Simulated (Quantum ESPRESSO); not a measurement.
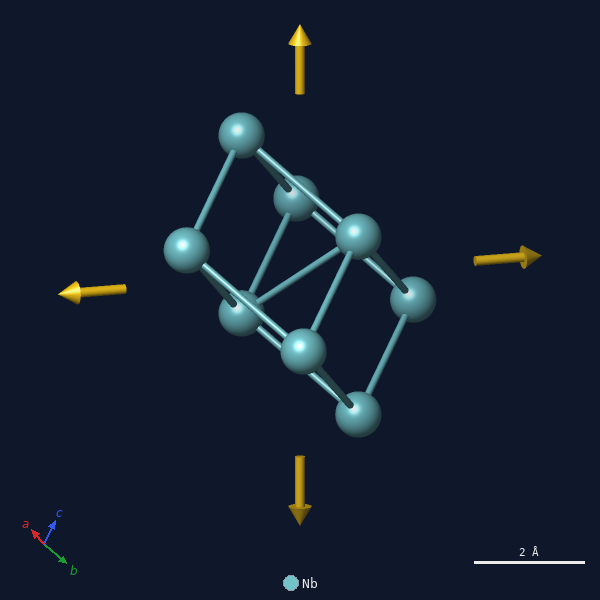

Nb, body-centred cubic (W type), space group Im-3m (No. 229). The run's cell of 1 atom is drawn unstrained, with atoms on its boundary repeated; the arrows mark the Cartesian directions x and y, along which it is stretched or compressed while the other dimension is held. The atoms keep their fractional positions. The cell is a structure as deposited in the Crystallography Open Database.

Alike in all runs: Quantum ESPRESSO 7.5; functional PBEsol; potentials GBRV 1.5 PBEsol; cutoff 612 eV; k mesh 11 × 11 × 11 on the run's cell of 1 atom; occupations fermi-dirac, width 0.05 eV; no spin polarisation; no spin-orbit coupling. Stress is positive in compression, averaged over the directions named.

```tsv
strain (%)	ΔE (meV/atom)	stress along x/y (GPa)	stress across, z (GPa)
−4	-4.3	7.56	3.42
−2	-20.2	-0.95	-2.87
−1	?	?	?
0	0.0	-8.31	-8.31
+1	21.9	-11.46	-10.89
+2	51.3	-14.40	-13.16
+4	130.5	-19.44	-17.04
```

Fit the stress along the strain with a parabola, read off its slope at zero strain, and fill in the missing row.

Answer. The slope at zero strain is -337 GPa per unit strain, so the clamped-ion biaxial stiffness at fixed height (C11 + C12 in these axes where the plane is isotropic) is about 340 GPa. The fit puts the stress at −1 % at -4.75 GPa. The run gave -4.84 GPa along, -5.58 GPa across and ΔE = -14.3 meV/atom.

At which strain does the stress along the strained direction vanish?

Answer. Near −2.2 %: the cell as given is stretched along it at this level of theory (-8.3 GPa), so the energy is least there and not at zero.

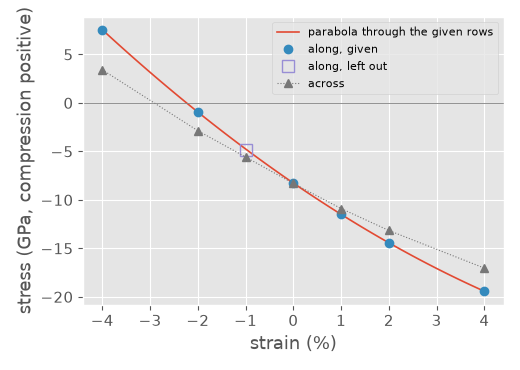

Stress against strain.

Caveat: the slope belongs to a cell under 8 GPa of tension, not to the crystal at rest.

Time and hardware: 7 timed runs behind this (PBEsol single point) needed 3.4 to 8.1 s of wall time each (median 5.9 s), on 2 MPI ranks of Arm Neoverse V2. The hosts were shared with other jobs.
